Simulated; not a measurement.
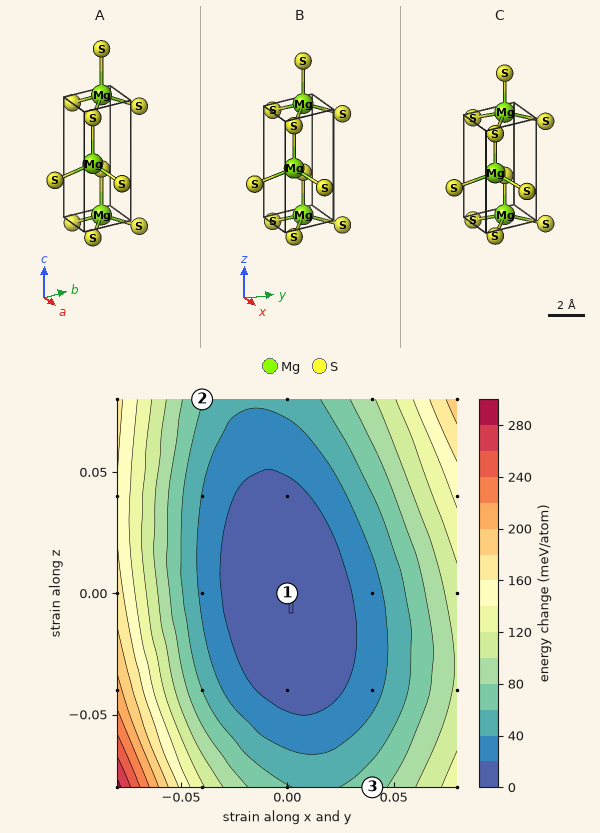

Energy scan for solid MgS (P6_3mc), in which the cell is strained equally along x and y and separately along z, with the atoms kept at their fractional coordinates. x, y and z are the Cartesian axes of the input. The map is interpolated between the computed points (dots). The frames are shuffled; each belongs to one numbered point. Style: ball-and-stick. Shown: the cell of the calculation, slightly off an axis.

Method: DFT PBEsol, scalar-relativistic, plane waves, PAW. Settings: plane-wave cutoff 420 eV; k-point mesh 6 × 6 × 4; occupations gaussian; smearing width 0.05 eV; no spin polarisation. Energies (free energies at the smearing named) are counted from the cell as listed in its source, which wasn't relaxed.

Which frame belongs to which numbered point?

Answer. Point 1 is frame B, at (0.000, 0.000) and 0.0 meV/atom; 2 is frame A, at (−0.040, 0.080) and 60.9 meV/atom; 3 is frame C, at (0.040, −0.080) and 71.8 meV/atom. In pairs of (strain along x and y; strain along z): the lowest computed point lies at (0.000, 0.000) (0.0 meV/atom), the highest at (−0.080, −0.080) (287.6 meV/atom). The valley is tilted: raising the in-plane strain is made harder by raising the strain along z. Over the ranges scanned the energy rises more along the first axis, the in-plane strain. The pressure runs from −8.4 GPa at (0.080, 0.080) to 23.1 GPa at (−0.080, −0.080).

Timing: 24 of the runs behind this (PBEsol single point; inputs of 4 atoms) took 3 to 5.2 s of wall time each (median 3.9 s), on one thread (processor not recorded). Launch command: `dft run input.yaml --threads 1 --pin off --max-ram 1228MiB --backend cpu --events-out ev --progress --plain --runs-dir out`. The program was a development build.
